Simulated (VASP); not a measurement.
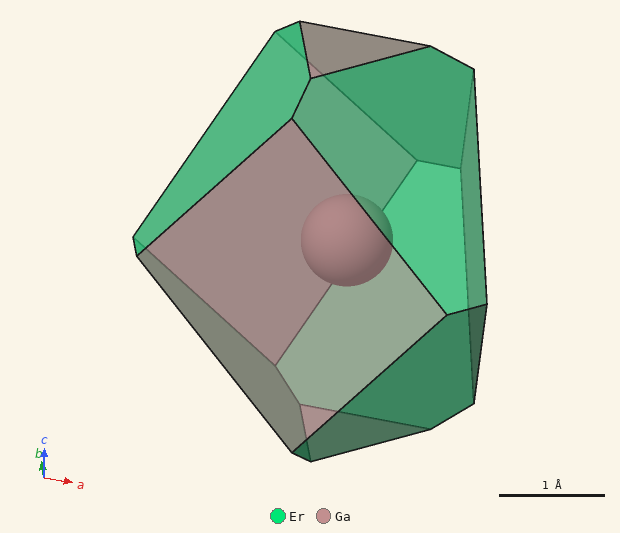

The polyhedron is the computed Voronoi (Dirichlet) cell of the central atom: each face lies in the plane that bisects the line to a neighbour. Central atom: Ga (2d) in ErGa2; faces take the colour of the neighbour behind them. Origin: an entry of the Crystallography Open Database, as set up for an electronic-structure calculation.

ErGa2, space group P6/mmm (No. 191), a = 4.230 Å, b = 4.230 Å, c = 4.000 Å, α = 90.00°, β = 90.00°, γ = 120.00°

```csv
site,Wyckoff,x,y,z
Er,1a,0.0000,0.0000,0.0000
Ga,2d,0.6667,0.3333,0.5000
```

### How many faces does the cell have, and of which kinds?

11 faces, index ⟨2,3,0,6⟩.

### Tabulate the neighbours by distance and solid angle.

| neighbour | faces | distance (Å) | solid angle (% of sphere) |
| --- | --- | --- | --- |
| Ga | 3 | 2.44 | 49.0 |
| Er | 6 | 3.16 | 47.8 |
| Ga | 2 | 4.00 | 3.2 |

The PBE single point behind this (3 atoms in its input) took 7 min on one MPI rank of Intel Xeon Platinum 8488C (Sapphire Rapids). The command was `mpirun -np 1 vasp_std > vasp.out`. The host was shared with other jobs, which can slow a run.
